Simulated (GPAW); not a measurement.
# RbCdF3 (Pm-3m) in GPAW: convergence with k mesh

Aim: find how far k mesh must go before the results for RbCdF3 settle, at PBE. This setting moves, with any that are tied to it; all else stays.

All numbers are computed with GPAW 26.7.0; they aren't measurements. Logs are shortened: lines on timing, memory, paths and dates and some standing lists are left out, and cuts for length are marked. The log counts tension as positive stress, the text compression.

## Step 1: The structure

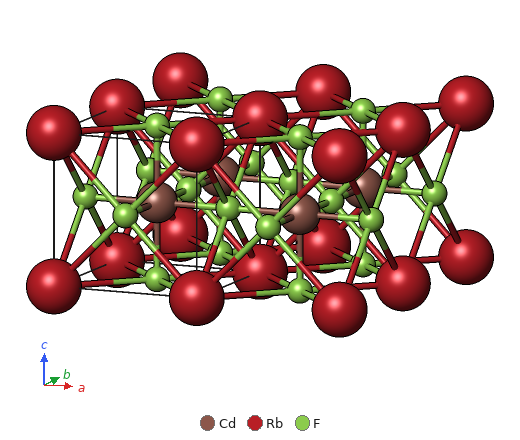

The structure, seen slightly off an axis (cadmium brown, rubidium red, fluorine green).

The cell comes from a database or a generator and needn't be the stable form of this composition.

## Step 2: With k mesh 2 × 2 × 2

File run.py:

```python
from ase.dft.bandgap import bandgap
from ase.io import read, write
from ase.units import GPa
from gpaw import GPAW, PW

atoms = read('RbCdF3.xyz')

calc = GPAW(mode=PW(800),
            xc='PBE',
            kpts={'size': (2, 2, 2), 'gamma': True},
            occupations={'name': 'fermi-dirac', 'width': 0.05},
            nbands=36,
            convergence={'density': 1e-05, 'energy': 1e-05},
            maxiter=100,
            txt='gpaw.txt')
atoms.calc = calc
energy = atoms.get_potential_energy()
forces = atoms.get_forces()
stress = atoms.get_stress()
calc.write('gs.gpw')
write('result.traj', atoms)
print(f'Energy: {energy:.6f} eV')
print('Forces (eV/A):')
print(forces.round(4))
print('Stress (GPa):', (stress / GPa).round(3))
print('Fermi level:', round(calc.get_fermi_level(), 4), 'eV')
print(f'Gap: {bandgap(calc)[0]:.4f} eV, direct: {bandgap(calc, direct=True)[0]:.4f} eV')
```

File RbCdF3.xyz:

```xyz
5
Lattice="4.4249807300 0.0000000000 0.0000000000 0.0000000000 4.4249807300 0.0000000000 0.0000000000 0.0000000000 4.4249807300" Properties=species:S:1:pos:R:3 pbc="T T T"
Cd     2.2124903650      2.2124903650      2.2124903650
Rb     0.0000000000      0.0000000000      0.0000000000
F      2.2124903650      2.2124903650      0.0000000000
F      2.2124903650      0.0000000000      2.2124903650
F      0.0000000000      2.2124903650      2.2124903650
```

Potentials or basis: GPAW PAW data sets (gpaw-data 1.2.1), pw.

Command:

```console
OMP_NUM_THREADS=1 python run.py
```

It took 16 s on 1 thread of Arm Neoverse V1, shared host; peak memory 0.19 GiB.

Results:

- Free energy: -19.3958 eV
- Pressure: 1.7 GPa
- Band gap on the k mesh: 3.15 eV, indirect (least direct gap 4.74 eV)

## Step 3: With k mesh 3 × 3 × 3

run.py: that of step 2 with these lines changed.

```diff
@@ -9,3 +9,3 @@
             xc='PBE',
-            kpts={'size': (2, 2, 2), 'gamma': True},
+            kpts={'size': (3, 3, 3), 'gamma': True},
             occupations={'name': 'fermi-dirac', 'width': 0.05},
```

RbCdF3.xyz is that of step 2.

Potentials or basis: GPAW PAW data sets (gpaw-data 1.2.1), pw.

Command:

```console
OMP_NUM_THREADS=1 python run.py
```

Wall time 16 s (1 thread of Arm Neoverse V1, shared host); peak memory 0.19 GiB.

What came out:

```yaml
Free_energy: -19.3846 eV
Pressure: 1.6 GPa
Band_gap_on_the_k_mesh: 3.71 eV, indirect (least direct gap 4.75 eV)
```

## Step 4: With k mesh 4 × 4 × 4

run.py: that of step 3 with these lines changed.

```diff
@@ -9,3 +9,3 @@
             xc='PBE',
-            kpts={'size': (3, 3, 3), 'gamma': True},
+            kpts={'size': (4, 4, 4), 'gamma': True},
             occupations={'name': 'fermi-dirac', 'width': 0.05},
```

RbCdF3.xyz is that of step 3.

Command:

```console
OMP_NUM_THREADS=1 python run.py
```

It took 31 s on 1 thread of Arm Neoverse V1, shared host; peak memory 0.21 GiB.

It converged, with:

| Property | Result |
| --- | --- |
| Free energy | -19.3854 eV |
| Pressure | 1.6 GPa |
| Band gap on the k mesh | 3.15 eV, indirect (least direct gap 4.75 eV) |

## Step 5: With k mesh 5 × 5 × 5

run.py: that of step 4 with these lines changed.

```diff
@@ -9,3 +9,3 @@
             xc='PBE',
-            kpts={'size': (4, 4, 4), 'gamma': True},
+            kpts={'size': (5, 5, 5), 'gamma': True},
             occupations={'name': 'fermi-dirac', 'width': 0.05},
```

RbCdF3.xyz is that of step 4.

Command:

```console
OMP_NUM_THREADS=1 python run.py
```

Run time: 32 s. Hardware: 1 thread of Arm Neoverse V1, shared host; peak memory 0.21 GiB.

It converged, with:

- Free energy: -19.3849 eV
- Pressure: 1.6 GPa
- Band gap on the k mesh: 3.37 eV, indirect (least direct gap 4.75 eV)

## Step 6: With k mesh 6 × 6 × 6

run.py: that of step 5 with these lines changed.

```diff
@@ -9,3 +9,3 @@
             xc='PBE',
-            kpts={'size': (5, 5, 5), 'gamma': True},
+            kpts={'size': (6, 6, 6), 'gamma': True},
             occupations={'name': 'fermi-dirac', 'width': 0.05},
```

RbCdF3.xyz is that of step 5.

Potentials or basis: GPAW PAW data sets (gpaw-data 1.2.1), pw.

Command:

```console
OMP_NUM_THREADS=1 python run.py
```

Wall time 60 s (1 thread of Arm Neoverse V1, shared host); peak memory 0.25 GiB.

Results (log left out):

* Free energy: -19.3853 eV
* Pressure: 1.6 GPa
* Band gap on the k mesh: 3.15 eV, indirect (least direct gap 4.75 eV)

## Step 7: With k mesh 7 × 7 × 7

run.py: that of step 6 with these lines changed.

```diff
@@ -9,3 +9,3 @@
             xc='PBE',
-            kpts={'size': (6, 6, 6), 'gamma': True},
+            kpts={'size': (7, 7, 7), 'gamma': True},
             occupations={'name': 'fermi-dirac', 'width': 0.05},
```

RbCdF3.xyz is that of step 6.

Command:

```console
OMP_NUM_THREADS=1 python run.py
```

It took 60 s on 1 thread of Arm Neoverse V1, shared host; peak memory 0.25 GiB.

The run converged. Its results:

```yaml
Free_energy: -19.3852 eV
Pressure: 1.6 GPa
Band_gap_on_the_k_mesh: 3.27 eV, indirect (least direct gap 4.75 eV)
```

## Step 8: With k mesh 8 × 8 × 8

run.py: that of step 7 with these lines changed.

```diff
@@ -9,3 +9,3 @@
             xc='PBE',
-            kpts={'size': (7, 7, 7), 'gamma': True},
+            kpts={'size': (8, 8, 8), 'gamma': True},
             occupations={'name': 'fermi-dirac', 'width': 0.05},
```

RbCdF3.xyz is that of step 7.

Potentials or basis: GPAW PAW data sets (gpaw-data 1.2.1), pw.

Command:

```console
OMP_NUM_THREADS=1 python run.py
```

gpaw.txt:

```text
__  _  _
 | _ |_)|_||  |
 |__||  | ||/\| - 26.7.0

Input parameters:
  mode=PW(ecut=800.0),
  convergence={'density': 1e-05, 'energy': 1e-05},
  kpts=MonkhorstPack(size=(8, 8, 8), gamma=True),
  maxiter=100,
  nbands=36,
  occupations=Occupations(name='fermi-dirac', width=0.05),
  xc=XC(name='PBE')

Diagonalizing LCAO Hamiltonian
Converting LCAO to pw mode
    .----------.
   /|          |
  / |          |
 *  |          |
 |F |   Cd     |
 |  .----------.
 | /  F       /
 |/     F    /
 Rb---------*

Atoms  # Å, Bohr magnetons
|   | symbol |        x |        y |        z |    initial magnetic moments |
|---|--------|----------|----------|----------|-----------------------------|
| 0 |     Cd | 2.212490 | 2.212490 | 2.212490 | ( 0.0000,  0.0000,  0.0000) |
| 1 |     Rb | 0.000000 | 0.000000 | 0.000000 | ( 0.0000,  0.0000,  0.0000) |
| 2 |      F | 2.212490 | 2.212490 | 0.000000 | ( 0.0000,  0.0000,  0.0000) |
| 3 |      F | 2.212490 | 0.000000 | 2.212490 | ( 0.0000,  0.0000,  0.0000) |
| 4 |      F | 0.000000 | 2.212490 | 2.212490 | ( 0.0000,  0.0000,  0.0000) |

Unit cell  # Å
| periodic |        x |        y |        z |  lengths |    angles |
|----------|----------|----------|----------|----------|-----------|
|      yes | 4.424981 | 0.000000 | 0.000000 | 4.424981 | 90.000000 |
|      yes | 0.000000 | 4.424981 | 0.000000 | 4.424981 | 90.000000 |
|      yes | 0.000000 | 0.000000 | 4.424981 | 4.424981 | 90.000000 |

Number of symmetries: 48
Symmetry operations  # r_c * U_cc + t_c -> r_c
|    | kind |            matrix            |
|----|------|------------------------------|
|  0 |  E   |  1, 0, 0,  0, 1, 0,  0, 0, 1 |
|  1 |  σ   |  1, 0, 0,  0, 1, 0,  0, 0,-1 |
|  2 |  σ   |  1, 0, 0,  0, 0, 1,  0, 1, 0 |
|  3 |  C4  |  1, 0, 0,  0, 0, 1,  0,-1, 0 |
|  4 |  C4  |  1, 0, 0,  0, 0,-1,  0, 1, 0 |
|  5 |  σ   |  1, 0, 0,  0, 0,-1,  0,-1, 0 |
|  6 |  σ   |  1, 0, 0,  0,-1, 0,  0, 0, 1 |
|  7 |  C2  |  1, 0, 0,  0,-1, 0,  0, 0,-1 |
|  8 |  σ   |  0, 1, 0,  1, 0, 0,  0, 0, 1 |
|  9 |  C2  |  0, 1, 0,  1, 0, 0,  0, 0,-1 |
| 10 |  C3  |  0, 1, 0,  0, 0, 1,  1, 0, 0 |
| 11 |  S6  |  0, 1, 0,  0, 0, 1, -1, 0, 0 |
| 12 |  S6  |  0, 1, 0,  0, 0,-1,  1, 0, 0 |
| 13 |  C3  |  0, 1, 0,  0, 0,-1, -1, 0, 0 |
| 14 |  C4  |  0, 1, 0, -1, 0, 0,  0, 0, 1 |
| 15 |  S4  |  0, 1, 0, -1, 0, 0,  0, 0,-1 |
| 16 |  C3  |  0, 0, 1,  1, 0, 0,  0, 1, 0 |
| 17 |  S6  |  0, 0, 1,  1, 0, 0,  0,-1, 0 |
| 18 |  σ   |  0, 0, 1,  0, 1, 0,  1, 0, 0 |
| 19 |  C4  |  0, 0, 1,  0, 1, 0, -1, 0, 0 |
| 20 |  C2  |  0, 0, 1,  0,-1, 0,  1, 0, 0 |
| 21 |  S4  |  0, 0, 1,  0,-1, 0, -1, 0, 0 |
| 22 |  S6  |  0, 0, 1, -1, 0, 0,  0, 1, 0 |
| 23 |  C3  |  0, 0, 1, -1, 0, 0,  0,-1, 0 |
| 24 |  S6  |  0, 0,-1,  1, 0, 0,  0, 1, 0 |
| 25 |  C3  |  0, 0,-1,  1, 0, 0,  0,-1, 0 |
| 26 |  C4  |  0, 0,-1,  0, 1, 0,  1, 0, 0 |
| 27 |  σ   |  0, 0,-1,  0, 1, 0, -1, 0, 0 |
| 28 |  S4  |  0, 0,-1,  0,-1, 0,  1, 0, 0 |
| 29 |  C2  |  0, 0,-1,  0,-1, 0, -1, 0, 0 |
| 30 |  C3  |  0, 0,-1, -1, 0, 0,  0, 1, 0 |
| 31 |  S6  |  0, 0,-1, -1, 0, 0,  0,-1, 0 |
| 32 |  C4  |  0,-1, 0,  1, 0, 0,  0, 0, 1 |
| 33 |  S4  |  0,-1, 0,  1, 0, 0,  0, 0,-1 |
| 34 |  S6  |  0,-1, 0,  0, 0, 1,  1, 0, 0 |
| 35 |  C3  |  0,-1, 0,  0, 0, 1, -1, 0, 0 |
| 36 |  C3  |  0,-1, 0,  0, 0,-1,  1, 0, 0 |
| 37 |  S6  |  0,-1, 0,  0, 0,-1, -1, 0, 0 |
| 38 |  σ   |  0,-1, 0, -1, 0, 0,  0, 0, 1 |
| 39 |  C2  |  0,-1, 0, -1, 0, 0,  0, 0,-1 |
| 40 |  σ   | -1, 0, 0,  0, 1, 0,  0, 0, 1 |
| 41 |  C2  | -1, 0, 0,  0, 1, 0,  0, 0,-1 |
| 42 |  C2  | -1, 0, 0,  0, 0, 1,  0, 1, 0 |
| 43 |  S4  | -1, 0, 0,  0, 0, 1,  0,-1, 0 |
[... 93 lines left out ...]
    |   4s |  2.000 |     -31.879 |    1.376 |
    |   5s |  1.000 |      -2.231 |    1.376 |
    |   4p |  6.000 |     -15.966 |    1.270 |
    |    p |        |      11.245 |    1.270 |
    |    d |        |       0.000 |    1.217 |

    Using partial waves for Rb as LCAO basis

  F:
    name:    Fluorine
    Z:       9.0
    valence: 7
    core:    2
    charge:  0.0  # [|e|]
    compensation charges:
      type: gauss
      rc: 0.20  # [Å]
      lmax: 2
    cutoffs:
      filter: 1.14  # [Å]
      core: 0.74  # [Å]
    projectors
    | kind |    occ | energy [eV] | rcut [Å] |
    |------|--------|-------------|----------|
    |   2s |  2.000 |     -29.898 |    0.635 |
    |   2p |  5.000 |     -11.110 |    0.635 |
    |    s |        |      -2.687 |    0.635 |
    |    p |        |      16.102 |    0.635 |
    |    d |        |       0.000 |    0.635 |

    Using partial waves for F as LCAO basis

Reference energy: -241418.713115  # eV

eigensolver:
  PPCG
  Converge bands: occupied
  niter=2

density mixing:
  MSR1-Mixer
  Pratt-step length: 0.05
  Maximum mixing coefficient: 0.75
  Old densities: 10
  SVD Regularization: 0.005
  Good broyden scale: 1.0
  Trust region scale: 1.0
  Backstep threshold: 4.0
  History deletion threshold: 6.0
  Fourier metric: weight=20.0, sigma=0.015

occupation numbers:
  Fermi-Dirac:
    width: 0.0500  # eV

poisson solver:
  ecut: 6400.0  # eV

xc functional:
  name: PBE with 2 nearest neighbor stencil

convergence criteria:
- Maximum integral of absolute [dens]ity change: 1e-05 electrons / valence electron
- Maximum [total energy] change in last 3 cyles: 1e-05 eV / valence electron
- Maximum integral of absolute [eigenst]ate change: 4e-08 eV^2 / valence electron
maximum number of iterations: 100

SCF iterations
|iter     | |      energy | eigst |  dens |
|---------|-|-------------|-------|-------|
|iter:   1| |  -21.385551 | -0.38 |       |
|iter:   2| |  -20.881755 | -1.96 | -1.11 |
|iter:   3| |  -19.416208 | -0.68 | -1.16 |
|iter:   4| |  -19.387965 | -3.09 | -1.57 |
|iter:   5| |  -19.384914 | -3.23 | -1.85 |
|iter:   6| |  -19.385223 | -4.91 | -2.86 |
|iter:   7| |  -19.385301c| -5.91 | -3.24 |
|iter:   8| |  -19.385303c| -7.08 | -4.11 |
|iter:   9| |  -19.385303c| -7.72c| -4.90 |
|iter:  10| |  -19.385303c| -8.09c| -5.41c|

Converged in 10 steps
Energy contributions relative to reference atoms: (reference = -241418.713115)

Energy contributions:
  Kinetic:          49.843423
  Coulomb:         -44.891040
  Zero:              0.166945
  External:          0.000000
  Xc:              -24.504632
  Entropy:          -0.000000
  Spinorbit:         0.000000
  ----------------------------
  Free energy:     -19.385303
  Extrapolated:    -19.385303

dipole moment: (-30.163119, -30.163119, -30.163119)  # |e|*Ang

Fermi level: 2.588
Eigenvalues  # (at kpt = [0.000, 0.000, 0.000])
| band index |      eig [eV] | occ [0-2] |
|------------|---------------|-----------|
|          0 |       -22.520 |     2.000 |
|        ... |               |           |
|         13 |        -1.816 |     2.000 |
|         14 |        -1.816 |     2.000 |
|         15 |        -0.316 |     2.000 |
|         16 |        -0.316 |     2.000 |
|         17 |        -0.316 |     2.000 |
|         18 |        -0.189 |     2.000 |
[... 8 lines left out ...]
|         27 |        12.122 |     0.000 |
|         28 |        13.803 |     0.000 |
|        ... |               |           |
|         35 |        20.766 |     0.000 |

Gap: 3.154 eV
Transition (v -> c):
  (s=0, k=34, n=20, [0.50, 0.50, 0.50]) -> (s=0, k=0, n=21, [0.00, 0.00, 0.00])
Direct/indirect transitions are different
Direct gap: 4.746 eV
Transition at: (s=0, k=0, n=20, [0.00, 0.00, 0.00])

Forces  # eV/Ang
|        x |        y |       z |
|----------|----------|---------|
|  0.00000 |  0.00000 | 0.00000 |  # Cd   0
|  0.00000 |  0.00000 | 0.00000 |  # Rb   1
| -0.00000 |  0.00000 | 0.00000 |  # F    2
| -0.00000 |  0.00000 | 0.00000 |  # F    3
|  0.00000 | -0.00000 | 0.00000 |  # F    4

Stress tensor  # eV/Ang^3
|         x |         y |         z |
|-----------|-----------|-----------|
| -0.010245 |  0.000000 |  0.000000 |
|  0.000000 | -0.010245 |  0.000000 |
|  0.000000 |  0.000000 | -0.010245 |

# Writing to gs.gpw (mode='')
```

stdout:

```text
Energy: -19.385303 eV
Forces (eV/A):
[[ 0.  0.  0.]
 [ 0.  0.  0.]
 [-0.  0.  0.]
 [-0.  0.  0.]
 [ 0. -0.  0.]]
Stress (GPa): [-1.641 -1.641 -1.641  0.     0.     0.   ]
Fermi level: 2.5877 eV
Gap: 3.1539 eV, direct: 4.7464 eV
```

Run time: 1.7 min. Hardware: 1 thread of Arm Neoverse V1, shared host; peak memory 0.3 GiB.

Results:

```yaml
Free_energy: -19.3853 eV
Pressure: 1.6 GPa
Band_gap_on_the_k_mesh: 3.15 eV, indirect (least direct gap 4.75 eV)
```

## Step 9: Result

```csv
k mesh,"energy less the tightest run, at zero smearing (meV/atom)",gap on the mesh (eV),SCF cycles,CPU time (s),peak memory (GiB)
2 × 2 × 2,-2.09,3.154,10,16,0.19
3 × 3 × 3,0.14,3.711,10,16,0.19
4 × 4 × 4,-0.01,3.154,10,31,0.21
5 × 5 × 5,0.07,3.374,10,32,0.21
6 × 6 × 6,0.01,3.154,10,60,0.25
7 × 7 × 7,0.02,3.269,10,60,0.25
8 × 8 × 8,0.00,3.154,10,100,0.3
```

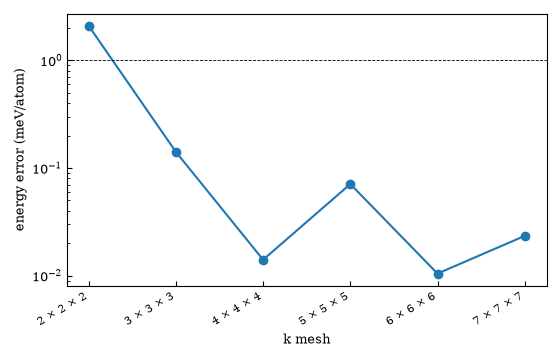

Size of the energy error against the tightest run, which is left out; errors under 0.01 meV/atom are drawn at 0.01, and the dashed line marks 1 meV/atom.

Against the tightest run, the energy stays within 1 meV/atom from 3 × 3 × 3 on. Not settled before the last step: the gap on the mesh (to 0.01 eV). Meshes of other sizes hit other points, so gaps and Fermi surfaces needn't settle smoothly. The tightest run that finished is the yardstick and may itself not be fully converged.
